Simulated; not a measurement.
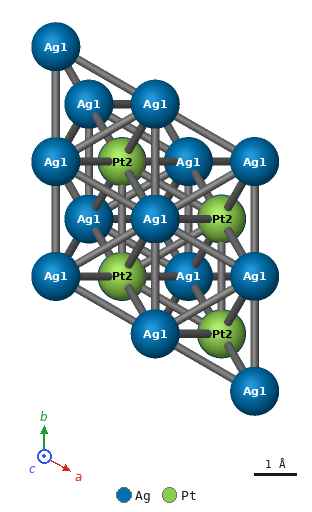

Crystalline AgPt (built on the database_166 type), before the relaxation. A ball-and-stick model of the conventional cell (3 times the calculation's cell), repeated 2 × 2 × 1 with one cell outlined, seen along the c axis. Lengths and directions refer to the drawn axes.

Case: structure listed in a database for this formula (R-3m, No. 166).

Theory: DFT PBE, scalar-relativistic, plane waves, PAW.

Input file:
```yaml
crystal:
  lattice:
    - [1.3976728764, 0.8069468114, 4.7464981863]
    - [-1.3976728764, 0.8069468114, 4.7464981863]
    - [0.0, -1.6138936228, 4.7464981863]
  atoms:
    - { symbol: Ag, position: [0.0, 0.0, 0.0] }
    - { symbol: Pt, position: [0.5, 0.5, 0.5] }
basis:
  ecutwfc: 420
kpoints:
  mp_grid: { grid: [24, 24, 24] }
hamiltonian:
  xc: pbe
scf:
  occupations: { method: gaussian, width: 0.1 }
output:
  forces: true
  stress: true
  eigenvalues: true
relax:
  adjacent_minimum: "off"
  f_tol: 0.01
  max_steps: 80
  cell: { stress_tol: 0.05 }
```

Command:
```bash
dft run input.yaml --threads 1 --pin off --max-ram 2560MiB --backend cpu --events-out ev --progress --plain --runs-dir out
```

Question: Predict the outcome.

Answer: The energy falls by 8.4 meV per cell of the calculation in 3 accepted moves (6 points after the start). All forces vanish by symmetry, so only the cell relaxes. The pressure goes from 3.86 to 0.00 GPa. The line search rejected the trial step at point 1 of the run. At 2 points the geometry stayed and the basis and grid were re-selected for the new cell (energy shift of 0.3 meV per cell of the calculation at most each time). The atoms keep their places relative to the cell (all moves are under 0.005 Å). The drawn cell changes as follows: a = b 2.795 → 2.817 Å (+0.8 %), c 14.239 → 14.336 Å (+0.7 %); the volume changes by +2.2 %. Among the contacts that change: Pt2–Pt2 2.795 → 2.817 Å, Ag1–Ag1 2.795 → 2.817 Å, Ag1–Pt2 2.870 → 2.890 Å. The space group stays R-3m (No. 166). Cost: 9.2 min on 1 thread of Arm Neoverse N1 (shared host), peak memory 1 GiB.

History of the run:

| step | E − E(0), meV/atom | pressure, GPa | volume, Å³/atom | note |
| --- | --- | --- | --- | --- |
| 0 | 0.00 | 3.86 | 16.060 |  |
| 1 | 3.33 | -4.48 | 16.916 | rejected |
| 2 | -4.03 | -0.25 | 16.444 |  |
| 3 | -4.07 | -0.01 | 16.420 |  |
| 4 | -4.22 | -0.02 | 16.420 | same geometry, new basis |
| 5 | -4.23 | 0.00 | 16.417 |  |
| 6 | -4.22 | 0.00 | 16.417 | same geometry, new basis |
